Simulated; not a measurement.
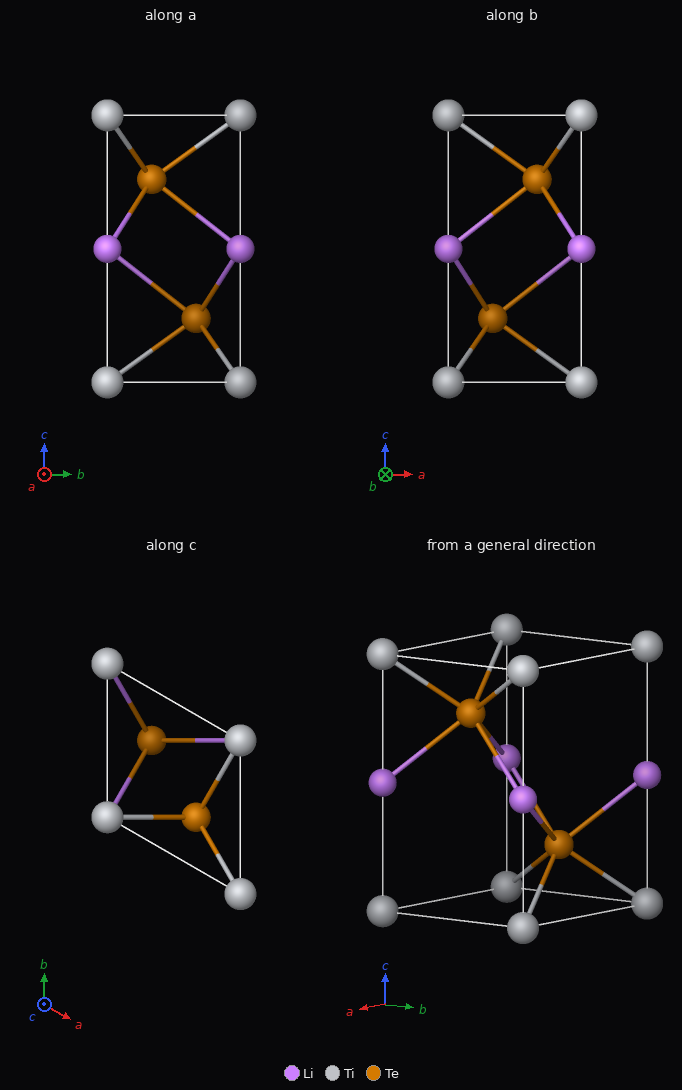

The figure gives a ball-and-stick picture of the atoms, viewed along the a axis, along the b axis, along the c axis and from a general direction. One conventional unit cell is framed, with atoms on its boundary repeated.

Cell parameters: a = 3.974 Å, b = 3.974 Å, c = 6.909 Å, α = 90.00°, β = 90.00°, γ = 120.00°.

Bond cut-offs: Li–Te up to 3.46 Å, Te–Ti up to 3.56 Å (cut-off distances).

What is the formula unit?

Answer. LiTiTe2. The cell holds 1 Li, 1 Ti, 2 Te, counting shared atoms by their share.

Which of the 230 space groups is it?

Answer. P-3m1 (No. 164), with Li on 1b, Ti on 1a and Te on 2d.

What is Te bonded to?

Answer. Three Li and three Ti in a distorted trigonal prismatic arrangement (about 2.9 Å to Li, 2.8 Å to Ti).

Does the bonding give isolated units, chains, sheets or a framework?

Answer. With all bonds counted the structure is a three-dimensional framework. Leaving out the bonds to Li, what remains is TiTe2 layers parallel to (001).

The model was built from a structure listed in the Materials Project. Earlier steps of the study may have refined or changed the cell and positions. It was the input of a calculation with the program.

The run behind this (4 atoms in its input, 3 SCF iterations) needed 3.3 min on one thread (processor not recorded). Command: `dft run input.yaml --threads 1 --pin off --max-ram 2560MiB --backend cpu --events-out ev --progress --plain --runs-dir out`. The program was a development build.
